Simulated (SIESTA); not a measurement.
## A series of single points on Ge

System: Ge (Cmmm, 1 atom in the cell).
Method: Kohn-Sham DFT of a periodic cell, PBE, PseudoDojo 0.4 standard, converted to PSML, no spin polarisation (SIESTA 5.4.2).

The 7 runs differ only in the geometry, by an even scaling of the cell at fixed fractional positions. The structure derives from a Materials Project entry.

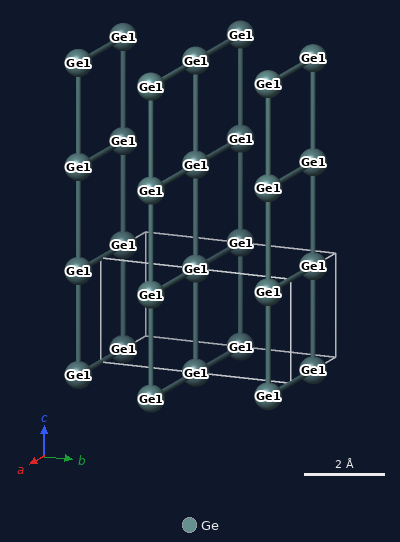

Figure 1. The structure of run 4 (ball-and-stick view of the cell 2 times as large as that of the calculation, set on its symmetry axes, repeated 2 × 1 × 3, seen slightly off an axis; atoms are numbered from 1 in the order of the input).

### Input file of run 4
```
SystemName                      Ge
SystemLabel                     Ge
NumberOfSpecies                 1
NumberOfAtoms                   1
%block ChemicalSpeciesLabel
  1  32 Ge
%endblock ChemicalSpeciesLabel

UseStructFile                   true

%block kgrid.MonkhorstPack
   11   0   0  0.0
    0  11   0  0.0
    0   0  10  0.0
%endblock kgrid.MonkhorstPack
XC.Functional                   GGA
XC.Authors                      PBE
PAO.BasisSize                   DZP
PAO.EnergyShift                 0.002 Ry
Mesh.Cutoff                     800 Ry
OccupationFunction              FD
ElectronicTemperature           0.05 eV
MaxSCFIterations                120
SCF.MustConverge                false
SCF.Mixer.Method                Pulay
SCF.Mixer.Weight                0.25
SCF.Mixer.History               8
SCF.DM.Tolerance                5.0e-05
SCF.H.Tolerance                 1.0e-03 eV
WriteForces                     true
Charge.Mulliken                 end
Charge.Hirshfeld                end
Charge.Voronoi                  end
SaveRho                         true
SaveElectrostaticPotential      true
```

### File Ge.STRUCT_IN of run 4
```
   1.3971490000    -2.6005160000     0.0000000000
   1.3971490000     2.6005160000     0.0000000000
   0.0000000000     0.0000000000     2.6982310000
1
1  32    0.5000000000     0.5000000000     0.0000000000
```

Command:
```bash
siesta Ge.fdf > Ge.out 2>&1
```

Run 3 has the same physical settings and fractional positions; its lattice vectors (Å) are:
```
   1.387772   -2.583062    0.000000
   1.387772    2.583062    0.000000
   0.000000    0.000000    2.680122
```

### Results, with one run withheld

| run | volume per atom (Å³) | free energy per atom, from the lowest run given (meV) | pressure (GPa) |
| --- | --- | --- | --- |
| 1 | 18.431 | 40.27 | 7.28 |
| 2 | 18.823 | 24.82 | 5.40 |
| 3 | 19.215 | ? | ? |
| 4 | 19.607 | 5.52 | 2.37 |
| 5 | 19.999 | 1.59 | 1.01 |
| 6 | 20.391 | 0.00 | 0.10 |
| 7 | 20.783 | 1.35 | −1.17 |

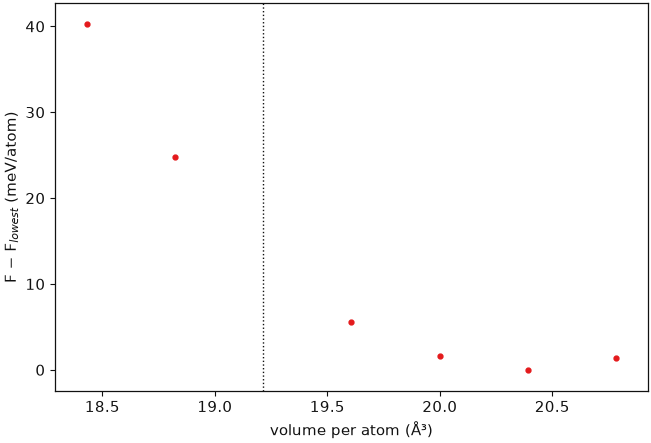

Figure 2. Free energy per atom of the runs given; the dotted line marks run 3.

Estimate the energy of run 3 from the others.

A cubic polynomial in V^(−2/3) (the Birch–Murnaghan form), fitted to the 6 runs given, misses them by at most 0.19 meV per atom. With x = V^(−2/3) − 0.13736 Å⁻², it reads F = 5.1805 + 3069.4 x + 4.647e+05 x² + 1.608e+06 x³ (meV per atom). At run 3 it gives 13.35 meV per atom, and the run itself gives 13.40. The slope of the fit gives a pressure −dF/dV of 3.86 GPa there, and the run prints 4.00 GPa. The two needn't agree exactly: the fit is approximate, and the printed stress carries an error of its own. The fit has its minimum at 20.387 Å³ per atom, where V d²F/dV² gives 56.3 GPa. Cell shape and fractional positions are held, so this is the stiffness under even scaling; the relaxed bulk modulus wasn't computed.

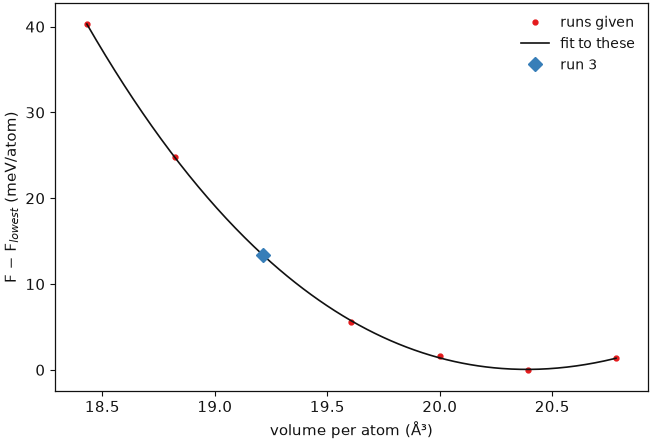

Figure 3. The fit and the withheld run.

### Some lines of the output (run 3)
```
[...]
outcell: Cell volume (Ang**3)        :     19.2149
stepf: Fermi-Dirac step function
siesta: Etot    =     -2429.883593
siesta: FreeEng =     -2429.887179
        iscf     Eharris(eV)        E_KS(eV)     FreeEng(eV)     dDmax    Ef(eV) dHmax(eV)
siesta: E_KS(eV) =            -2429.8931
siesta: E_KS - E_eggbox =     -2429.8931
siesta: Etot    =     -2429.893118
siesta: FreeEng =     -2429.896719
siesta:         Fermi =      -5.035538
siesta: Cell volume =         19.214870 Ang**3
    Orbital volume contribution        =           1.384083 eV
```

Notes: Points of doubt noted for this run: mulliken charges of long orbitals. With a small basis of atomic orbitals these values can differ much from converged plane-wave results.

Time and hardware: 7 timed runs behind this (PBE single point) took 42 to 53 s of wall time each (median 48 s), on one thread of Arm Neoverse V1. Launch command of the longest: `siesta < Ge.fdf > Ge.out 2>&1`. The hosts were shared with other jobs, which can slow a run.
